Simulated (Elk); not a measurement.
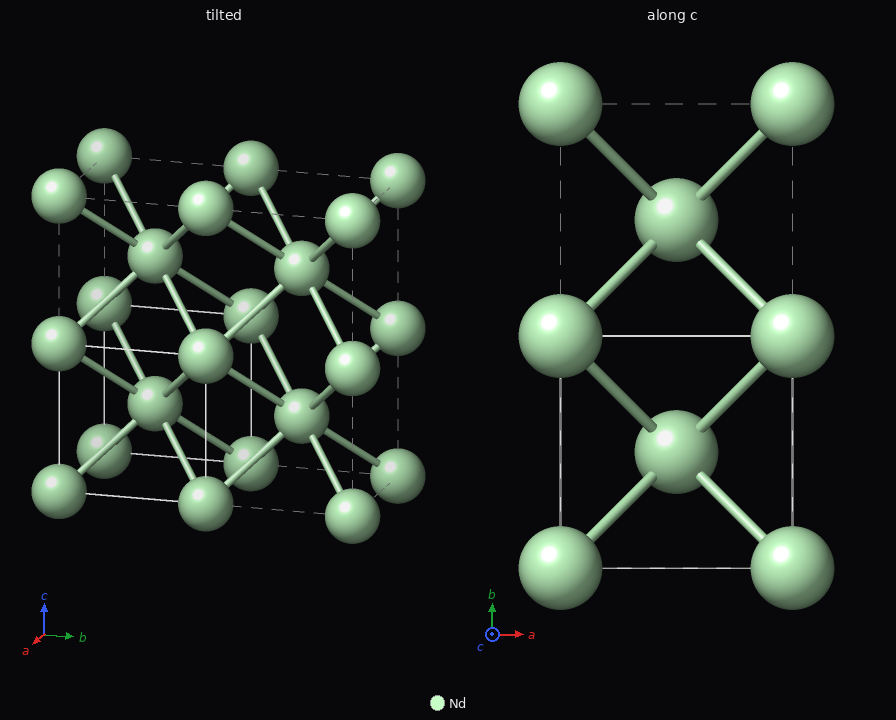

Ball-and-stick representation of a periodic structure, projected slightly off an axis and along the c axis. Solid lines give the conventional unit cell, repeated here 1×2×2 times.

- The element is neodymium.
- It is body-centred cubic, space group Im-3m (No. 229).
- Among the common structure types it is body-centred cubic (W type).
- The cell holds two atoms.
- The neighbours of Nd are eight Nd in a cubic arrangement.
- The bonds build a three-dimensional framework.

Its origin is a structure listed in the Materials Project. The cell was then strained or its atoms displaced on purpose. It went into a calculation with Elk.

The Elk run behind this took 31 s on one thread (processor not recorded).
